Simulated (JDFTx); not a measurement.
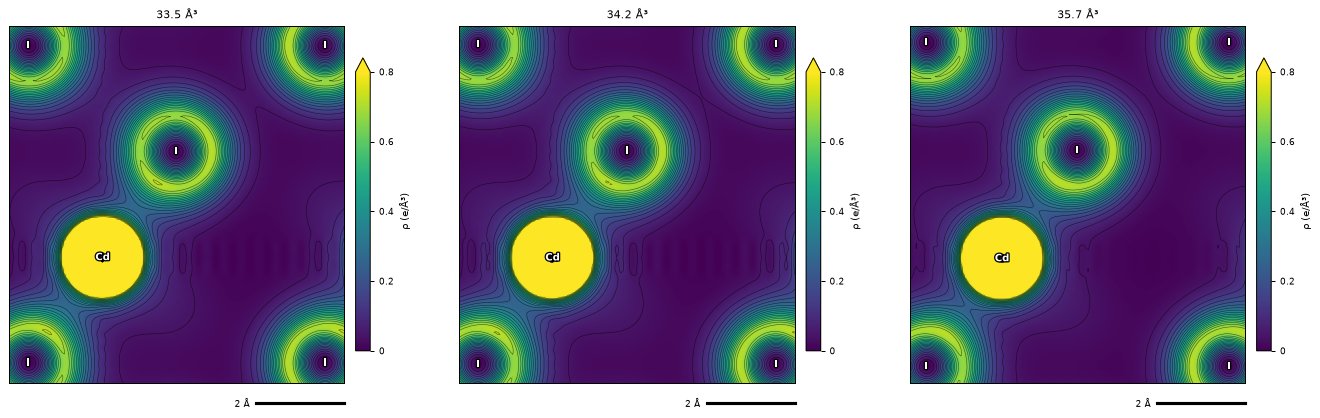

CdI2. The valence electron density of cells scaled evenly to different volumes (given per atom above each panel), on the (110) plane of each (indices in the axes of the cell below), at one length scale and on one colour scale.

Theory: JDFTx, Kohn-Sham DFT of a periodic cell, PBEsol, PseudoDojo-SR-PBEsol-0.4.1-standard.

Core electrons are replaced by pseudopotentials, and the valence fields are smoothed inside the atomic spheres.

The largest cell:

```xyz
3
Lattice="4.2721 0.0000 0.0000 -2.1361 3.6998 0.0000 0.0000 0.0000 6.9044" Properties=species:S:1:pos:R:3 pbc="T T T"
I     2.1361    1.2332    5.1838
I     0.0000    2.4665    1.7206
Cd    0.0000    0.0000    0.0000
```

| volume (Å³/atom) | Cd–I contact in the plane (Å) | ρ at its midpoint (e/Å³) | pressure (GPa) | gap on the mesh (eV) | 
| --- | --- | --- | --- | --- |
| 33.52 | 2.927 | 0.287 | 2.0 | 2.39 | 
| 34.24 | 2.947 | 0.278 | 1.1 | 2.37 | 
| 34.95 | 2.967 | ? | ? | ? | 
| 35.66 | 2.988 | 0.261 | −0.4 | 2.34 | 
| 36.38 | 3.007 | 0.253 | −1.0 | 2.31 | 

> What values belong in the row with question marks?

Over the known rows ln ρ falls by 1.57 per Å of Cd–I distance (a least-squares line), which gives 0.270 e/Å³ at 2.967 Å; the calculation gives 0.269 e/Å³. For the pressure, a straight line in volume between the neighbouring rows gives 0.3 GPa; the calculation gives 0.3. For the gap on the mesh, a straight line in volume between the neighbouring rows gives 2.35 eV; the calculation gives 2.36.

Cost: 5 timed runs behind this (PBEsol equation of state; inputs of 3 atoms) needed 6.5 to 6.7 min of wall time each (median 6.7 min), on one thread of Arm Neoverse V1. Launch command: `jdftx -c 1 -i CdI2.in -o CdI2.out`. The hosts were shared, so the times are rough.
